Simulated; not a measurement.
**What a change does: single-point calculation on RuPbO3**

System: RuPbO3 (Pm-3m, 5 atoms in the cell).
Method of the first run: Kohn-Sham DFT of a periodic cell, PBE, built-in PAW, no spin polarisation.

The structure derives from a Materials Project entry. Text and figures count atoms from 1; the logs count them from 0 in places.

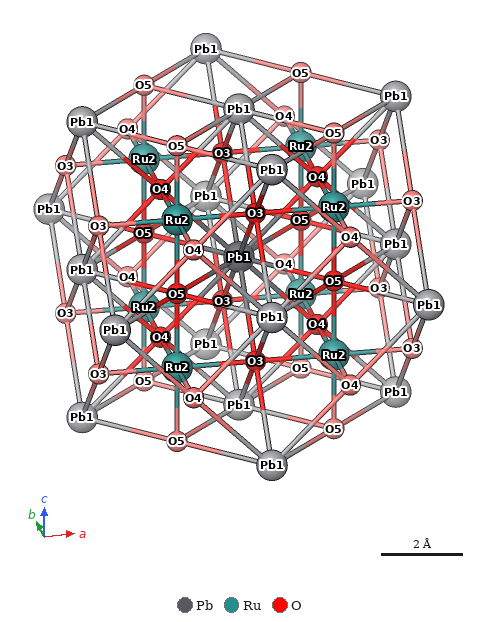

Figure 1. The input geometry (ball-and-stick view of the cell of the calculation, seen at an oblique angle; neighbours outside the cell are drawn fainter; atoms are numbered from 1 in the order of the input).

### Input, the first run
```yaml
crystal:
  lattice:
    - [4.000143, 0.0, 0.0]
    - [0.0, 4.000143, 0.0]
    - [0.0, 0.0, 4.000143]
  atoms:
    - { symbol: Pb, position: [0.5, 0.5, 0.5] }
    - { symbol: Ru, position: [0.0, 0.0, 0.0] }
    - { symbol: O, position: [0.5, 0.0, 0.0] }
    - { symbol: O, position: [0.0, 0.5, 0.0] }
    - { symbol: O, position: [0.0, 0.0, 0.5] }
hamiltonian:
  xc: pbe
  pseudopotentials: { kind: paw }
kpoints:
  mp_grid: { grid: [7, 7, 7] }
scf:
  occupations: { method: fermi_dirac, width: 0.05 }
output:
  forces: true
  stress: true
  eigenvalues: true
```

Launched with:
```bash
dft run input.yaml --threads 2 --pin off --max-ram 5120MiB --backend cpu --events-out ev --progress --plain --runs-dir out
```

Hardware: 2 threads of Intel Xeon @ 2.50GHz (Skylake/Cascade Lake), 189 GiB of memory available, shared host.

### Output, shortened to warnings, some set-up lines, iterations and results (the first run)
```
Basis set: ecut = 420 eV, 1237 PW (Γ), exchange–correlation on 54×54×54 points (8 copies of the dense FFT grid, shifted against one another)
Symmetry: 48 space group operations
k-points: 20 of 343
Initial density: superposition of atomic densities (neutral atoms: chi_scale 0, normalization atom), corrected by the library's trained network
[...]
SCF iter   1: F=—  HF=-19484.405796 eV  |F-HF|=—  |Δ(HF+E_count)|=         —  Δρ=6.90e-3  dr2=6.98e-3  ethr=1.77e-3  ⟨swp⟩=6.3  Hψ=2434  notcnv=0
SCF iter   2: F=—  HF=-19484.406826 eV  |F-HF|=—  |Δ(HF+E_count)|=   1.03e-3  Δρ=3.62e-3  dr2=1.88e-3  ethr=1.45e-5  ⟨swp⟩=2.0  Hψ=1094  notcnv=0
SCF iter   3: F=—  HF=-19484.406667 eV  |F-HF|=—  |Δ(HF+E_count)|=   1.59e-4  Δρ=3.43e-4  dr2=4.84e-5  ethr=3.91e-6  ⟨swp⟩=2.8  Hψ=1051  notcnv=0
SCF iter   4: F=—  HF=-19484.405467 eV  |F-HF|=—  |Δ(HF+E_count)|=   1.20e-3  Δρ=8.67e-5  dr2=5.17e-6  ethr=1.01e-7  ⟨swp⟩=2.3  Hψ=928  notcnv=0
SCF iter   5: F=—  HF=-19484.405466 eV  |F-HF|=—  |Δ(HF+E_count)|=   4.44e-7  Δρ=2.31e-5  dr2=8.16e-7  ethr=1.08e-8  ⟨swp⟩=2.5  Hψ=966  notcnv=0
SCF iter   6: F=-19484.405466 eV  HF=-19484.405466 eV  |F-HF|=5.25e-8  |Δ(HF+E_count)|=   2.12e-7  Δρ=7.91e-6  dr2=8.21e-8  ethr=2.08e-10  ⟨swp⟩=4.2  Hψ=2745  notcnv=0
SCF 1 converged in 6 iterations: F = -19484.405466 eV  dr2 = 8.21e-8
SCF converged after 6 iterations
Free energy (F): -19484.405466 eV
Harris-Foulkes:  -19484.405466 eV  (|F-HF|=5.25e-8)
Internal energy: -19484.338981 eV  (E = F + TS)
E sigma→0 (E₀):  -19484.372224 eV
Entropy (-TS):   -0.066485 eV (-13.297 meV/atom)
Fermi energy:    12.786480 eV
--- Per-component energies (eV) ---
  E_band       = -182.081482
  E_kinetic    = 1316.983035
  E_local      = -3594.574603  (includes V_loc(G=0)·N_el)
  E_nonlocal   = 838.404675
  E_hartree    = 1281.134988
  E_xc         = -629.984518
  E_vxc        = -650.298663  (∫ρ·V_xc dr)
  E_paw        = -14335.485558  (= ΣΔE_a)
  E_vpaw       = -654.880346  (= ΣTr[D̂ρ^β])
  E_aug_tail   = 0.007276  (compensation charges beyond the density's cutoff)
  E_ewald      = -4360.824277
  E_smearing   = -0.066485  (= −TS)
  E_closure    = -0.000000  (closes the sum)
  Σ components = -19484.405466   (vs F -19484.405466, Δ=0.00e0)
--- Forces (eV/Å), atoms counted from 1 ---
  atom   1  Pb     0.00000000     0.00000000     0.00000000
  atom   2  Ru     0.00000000     0.00000000     0.00000000
  atom   3  O     -0.00000000    -0.00000000     0.00000000
  atom   4  O      0.00000000     0.00000000    -0.00000000
  atom   5  O      0.00000000    -0.00000000    -0.00000000
  max |Σ_I F_I| component: 2.87e-29 eV/Å
--- Stress (GPa, compression-positive) ---
       -2.641398       0.000000       0.000000
        0.000000      -2.641398       0.000000
        0.000000       0.000000      -2.641398
  P = ⅓ Tr σ = -2.6414 GPa (-26.414 kbar)
```

The input of the second run differs as follows (lines with − go, lines with + come):
```diff
-    - [4.000143, 0.0, 0.0]
-    - [0.0, 4.000143, 0.0]
-    - [0.0, 0.0, 4.000143]
+    - [3.9732955938, 0.0, 0.0]
+    - [0.0, 3.9732955938, 0.0]
+    - [0.0, 0.0, 3.9732955938]
+  write_density: true
+  write_potential: true
+  elf: true
+  volumetric_format: npy
```

How does the second run compare with the first run?

With the same functional and potentials, the second run lies 1.5 meV per atom lower. The pressure goes from −2.64 to 0.75 GPa. The volume per atom goes from 12.80 to 12.55 Å³. The cell is scaled evenly with the atoms at fixed fractional positions, so −ΔP/Δ ln V estimates the bulk modulus midway between the two volumes: about 170 GPa. The number of SCF iterations is the same.

### Output, shortened to warnings, some set-up lines, iterations and results (the second run)
```
Basis set: ecut = 420 eV, 1237 PW (Γ), exchange–correlation on 54×54×54 points (8 copies of the dense FFT grid, shifted against one another)
Symmetry: 48 space group operations
k-points: 20 of 343
Initial density: superposition of atomic densities (neutral atoms: chi_scale 0, normalization atom), corrected by the library's trained network
[...]
SCF iter   1: F=—  HF=-19484.413047 eV  |F-HF|=—  |Δ(HF+E_count)|=         —  Δρ=7.10e-3  dr2=6.94e-3  ethr=1.77e-3  ⟨swp⟩=6.3  Hψ=2441  notcnv=0
SCF iter   2: F=—  HF=-19484.414287 eV  |F-HF|=—  |Δ(HF+E_count)|=   1.24e-3  Δρ=3.72e-3  dr2=1.87e-3  ethr=1.45e-5  ⟨swp⟩=2.1  Hψ=1093  notcnv=0
SCF iter   3: F=—  HF=-19484.414172 eV  |F-HF|=—  |Δ(HF+E_count)|=   1.16e-4  Δρ=3.58e-4  dr2=4.84e-5  ethr=3.90e-6  ⟨swp⟩=2.8  Hψ=1036  notcnv=0
SCF iter   4: F=—  HF=-19484.412979 eV  |F-HF|=—  |Δ(HF+E_count)|=   1.19e-3  Δρ=8.60e-5  dr2=4.06e-6  ethr=1.01e-7  ⟨swp⟩=2.5  Hψ=991  notcnv=0
SCF iter   5: F=—  HF=-19484.412979 eV  |F-HF|=—  |Δ(HF+E_count)|=   3.55e-8  Δρ=2.15e-5  dr2=5.21e-7  ethr=8.47e-9  ⟨swp⟩=2.5  Hψ=994  notcnv=0
SCF iter   6: F=-19484.412979 eV  HF=-19484.412979 eV  |F-HF|=3.66e-8  |Δ(HF+E_count)|=   8.89e-8  Δρ=6.71e-6  dr2=6.21e-8  ethr=2.08e-10  ⟨swp⟩=9.6  Hψ=4164  notcnv=0
SCF 1 converged in 6 iterations: F = -19484.412979 eV  dr2 = 6.21e-8
SCF converged after 6 iterations
Free energy (F): -19484.412979 eV
Harris-Foulkes:  -19484.412979 eV  (|F-HF|=3.66e-8)
Internal energy: -19484.348393 eV  (E = F + TS)
E sigma→0 (E₀):  -19484.380686 eV
Entropy (-TS):   -0.064586 eV (-12.917 meV/atom)
Fermi energy:    13.183185 eV
--- Per-component energies (eV) ---
  E_band       = -166.729142
  E_kinetic    = 1319.251648
  E_local      = -3552.787114  (includes V_loc(G=0)·N_el)
  E_nonlocal   = 838.554780
  E_hartree    = 1267.321677
  E_xc         = -630.683889
  E_vxc        = -651.262356  (∫ρ·V_xc dr)
  E_paw        = -14335.722509  (= ΣΔE_a)
  E_vpaw       = -655.144610  (= ΣTr[D̂ρ^β])
  E_aug_tail   = 0.007213  (compensation charges beyond the density's cutoff)
  E_ewald      = -4390.290199
  E_smearing   = -0.064586  (= −TS)
  E_closure    = -0.000000  (closes the sum)
  Σ components = -19484.412979   (vs F -19484.412979, Δ=0.00e0)
--- Forces (eV/Å), atoms counted from 1 ---
  atom   1  Pb     0.00000000    -0.00000000    -0.00000000
  atom   2  Ru     0.00000000    -0.00000000     0.00000000
  atom   3  O     -0.00000000    -0.00000000     0.00000000
  atom   4  O      0.00000000     0.00000000     0.00000000
  atom   5  O      0.00000000     0.00000000     0.00000000
  max |Σ_I F_I| component: 5.50e-29 eV/Å
--- Stress (GPa, compression-positive) ---
        0.748398       0.000000       0.000000
        0.000000       0.748398       0.000000
        0.000000       0.000000       0.748398
  P = ⅓ Tr σ = 0.7484 GPa (7.484 kbar)
```

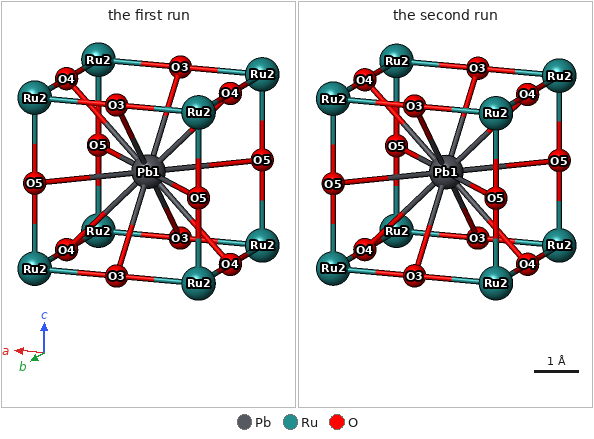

Figure 2. The two input geometries at one scale (ball-and-stick view of the cell of the calculation, seen at an oblique angle). No atom moves by more than 0.005 Å relative to the cell. The volume changes by −2.0 %, with a = b = c 4.000 → 3.973 Å (−0.7 %). Among the contacts that change: Pb1–O3 2.829 → 2.810 Å, Ru2–O3 2.000 → 1.987 Å.

### The two runs side by side

```tsv
quantity	the first run	the second run
outcome	converged	converged
free energy per atom (eV)	−3896.8811	−3896.8826
energy per atom, smearing taken to zero (eV)	−3896.8744	−3896.8761
gap on the mesh (eV)	0.00	0.00
pressure (GPa)	−2.64	0.75
volume per atom (Å³)	12.80	12.55
largest force (eV/Å)	0.000	0.000
SCF iterations	6	6
irreducible k-points	20	20
plane waves at Γ	1237	1237
wall time (shared host)	8.1 s	8.6 s
```

For both runs: Spin–orbit coupling is left out, which matters for Pb.
